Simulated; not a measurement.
```yaml
crystal:
  lattice:
    - [-3.69111, -3.69111, 0.00000]
    - [-1.84555, -1.84555, 5.98567]
    - [-7.38222, 3.69111, 0.00000]
  atoms:
    - { symbol: Al, position: [0.64362, 0.04744, 0.66659] }
    - { symbol: Al, position: [0.32798, 0.01417, 0.33903] }
    - { symbol: Al, position: [0.99245, 0.01412, 0.99417] }
    - { symbol: Ca, position: [0.01386, 0.30729, 0.66658] }
    - { symbol: Ca, position: [0.69616, 0.29352, 0.33934] }
    - { symbol: Ca, position: [0.34480, 0.29355, 0.99393] }
    - { symbol: Gd, position: [0.29843, 0.73788, 0.66655] }
    - { symbol: Gd, position: [0.00770, 0.69695, 0.30076] }
    - { symbol: Gd, position: [0.62983, 0.69695, 0.03238] }
    - { symbol: O, position: [0.40889, 0.69212, 0.36024] }
    - { symbol: O, position: [0.23343, 0.69207, 0.97311] }
    - { symbol: O, position: [0.48953, 0.35520, 0.66667] }
    - { symbol: O, position: [0.23520, 0.31672, 0.38093] }
    - { symbol: O, position: [0.78272, 0.31659, 0.95210] }
    - { symbol: O, position: [0.00362, 0.03506, 0.52643] }
    - { symbol: O, position: [0.67630, 0.98185, 0.16652] }
    - { symbol: O, position: [0.29608, 0.03483, 0.80682] }
    - { symbol: O, position: [0.82583, 0.90327, 0.82527] }
    - { symbol: O, position: [0.60528, 0.90373, 0.50773] }
    - { symbol: O, position: [0.15749, 0.01943, 0.16664] }
    - { symbol: O, position: [0.92503, 0.48422, 0.16660] }
```

Spin-polarised.

Theory: DFT PBE, scalar-relativistic, plane waves, PAW.

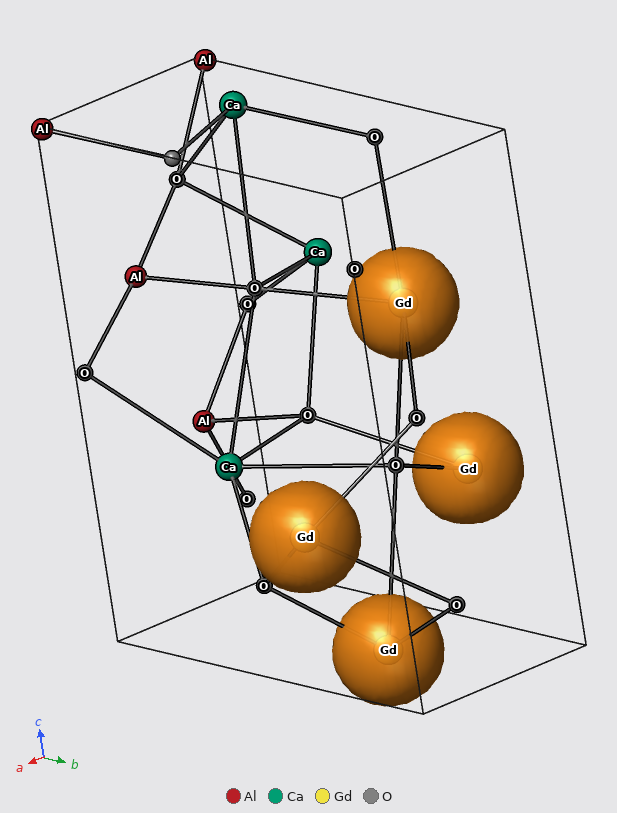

CaGdAlO4 (cell with a defect). Isosurface of the spin density (up minus down) at +0.5 e/Å³ (orange), seen slightly off an axis. Sticks mark near contacts.

In a PAW calculation such maps are meaningful between the atoms, not at the nuclei.

### Which atoms carry the moments, and with what signs?

The spin density sits on Gd: +6.7 μB (×3) in one cell of 21 atoms: parallel moments (a ferromagnetic arrangement) in this solution. The cell of the calculation (21 atoms) carries 21.0 μB of net spin moment.

Cost: the PBE relaxation behind this (21 atoms in its input) took 61 s (wall time) on 8 threads of Arm Neoverse V2, with a peak memory of 1.4 GiB. Launch command: `dft run input.yaml --threads 8 --pin off --max-ram 14336MiB --backend cpu --events-out ev --progress --plain --runs-dir out`. The host was shared with other jobs. The program was a development build.
